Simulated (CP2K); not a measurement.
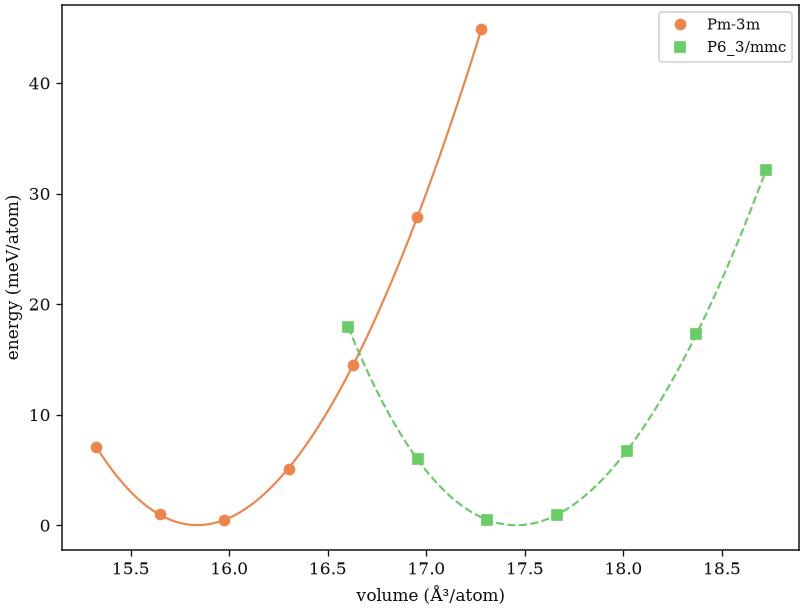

Plotted: energy against volume, with one curve for each structure, for TiAs. Each energy curve has its own zero, so the curves don't rank the structures.

Computed with CP2K 2026.2: DFT in Gaussian orbitals with a plane-wave density, no spin polarisation; energies at scaled volumes of the given cell, shape and fractions fixed, counted from the fit's minimum, third-order Birch-Murnaghan fit. Level: PBEsol.

```json
{"setting": "occupations", "value": "Fermi–Dirac"}
{"setting": "potentials", "value": "GTH PBE with UZH TZVP basis"}
{"setting": "density cutoff", "value": "6123 eV"}
```

Settings that differ: Pm-3m: k mesh 8×8×8, smearing width 0.01 eV; P6_3/mmc: k mesh 8×8×5, smearing width 0.05 eV.

> Order the curves by fitted equilibrium volume, smallest first.

Pm-3m 15.838, P6_3/mmc 17.456 Å³/atom.

> Order the curves by fitted bulk modulus, smallest first.

P6_3/mmc 126.4, Pm-3m 128.7 GPa.

The computed values:

Pm-3m:
| volume (Å³/atom) | energy (meV/atom) |
| --- | --- |
| 15.32 | 7.11 |
| 15.65 | 0.99 |
| 15.98 | 0.43 |
| 16.30 | 5.13 |
| 16.63 | 14.48 |
| 16.95 | 27.87 |
| 17.28 | 44.85 |

P6_3/mmc:
| volume (Å³/atom) | energy (meV/atom) |
| --- | --- |
| 16.60 | 17.93 |
| 16.96 | 5.97 |
| 17.31 | 0.46 |
| 17.66 | 0.94 |
| 18.02 | 6.72 |
| 18.37 | 17.27 |
| 18.72 | 32.09 |

Time and hardware: of two timed runs behind this (PBEsol equation of state; inputs of 2 to 4 atoms), the shorter needed 3 min of wall time and the longer 3.9 min, on 1 to 3 threads of Arm Neoverse V2. The hosts were shared with other jobs, which can slow a run.
